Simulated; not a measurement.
The cell of LaAgSO in space group P4/nmm. Source of the atomic positions: the geometry relaxed with DFT, PBE, plane waves, PAW.

```xyz
8
Lattice="4.0888 0.0000 0.0000 0.0000 4.0888 0.0000 0.0000 0.0000 9.1029" Properties=species:S:1:pos:R:3 pbc="T T T"
La    2.0444    0.0000    1.2307
La    0.0000    2.0444    7.8722
Ag    0.0000    0.0000    4.5515
Ag    2.0444    2.0444    4.5515
S     2.0444    0.0000    6.3032
S     0.0000    2.0444    2.7998
O     0.0000    0.0000    0.0000
O     2.0444    2.0444    0.0000
```

Bond valence s = exp((R0 − d)/b), R0 fitted to published crystal structures with b = 0.37 Å; R0 in Å: La3+–O 2.164; La3+–S 2.630; Ag+–O 1.824; Ag+–S 2.110.

### Calculate the bond-valence sums (anions within 5 Å).

```json
{"site": "La1", "x, y, z": "0.500, 0.000, 0.135", "formal valence": "+3", "bond-valence sum": "2.90", "difference": "-0.10"}
{"site": "Ag1", "x, y, z": "0.000, 0.000, 0.500", "formal valence": "+1", "bond-valence sum": "0.83", "difference": "-0.17"}
{"site": "S1", "x, y, z": "0.500, 0.000, 0.692", "formal valence": "−2", "bond-valence sum": "1.53", "difference": "-0.47"}
{"site": "O1", "x, y, z": "0.000, 0.000, 0.000", "formal valence": "−2", "bond-valence sum": "2.20", "difference": "0.20"}
```

The global instability index (root mean square of the differences over all atoms) is 0.27 v.u.: above 0.2, which by the usual rule of thumb marks a strained structure, or a parameter that doesn't suit the bond. Cells relaxed with PBE tend to have slightly long bonds, which would lower such sums; a cell held at other lengths needn't follow.

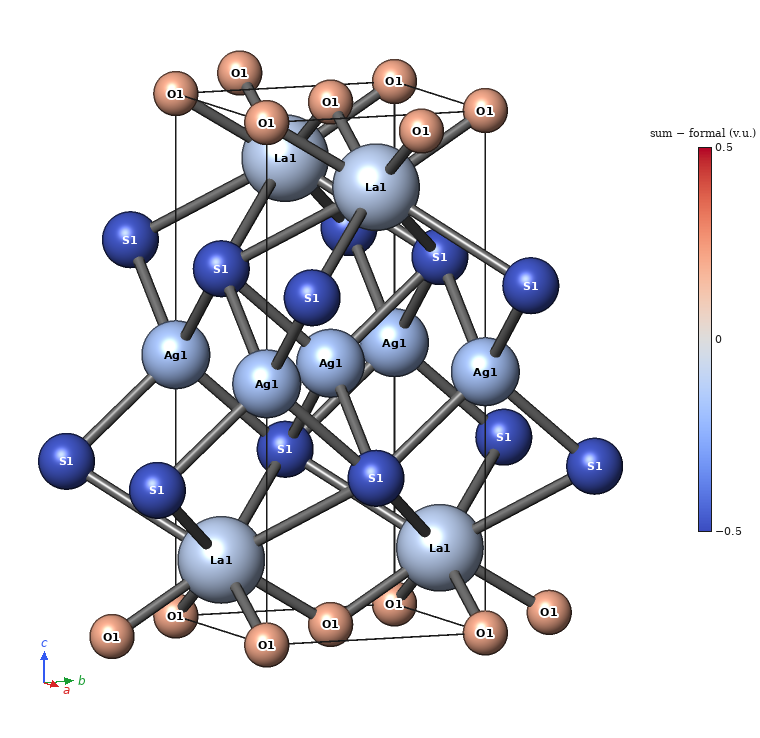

Atoms coloured by sum less the size of the formal valence, view slightly off an axis.

The PBE relaxation behind this (8 atoms in its input) took 32 s on 2 threads of AMD EPYC 7R13 (Zen 3), with a peak memory of 0.78 GiB. Launch command: `dft run input.yaml --threads 2 --pin off --max-ram 20275MiB --backend cpu --events-out ev --progress --plain --runs-dir out`. The host was shared, so the time is rough. The program was a development build.
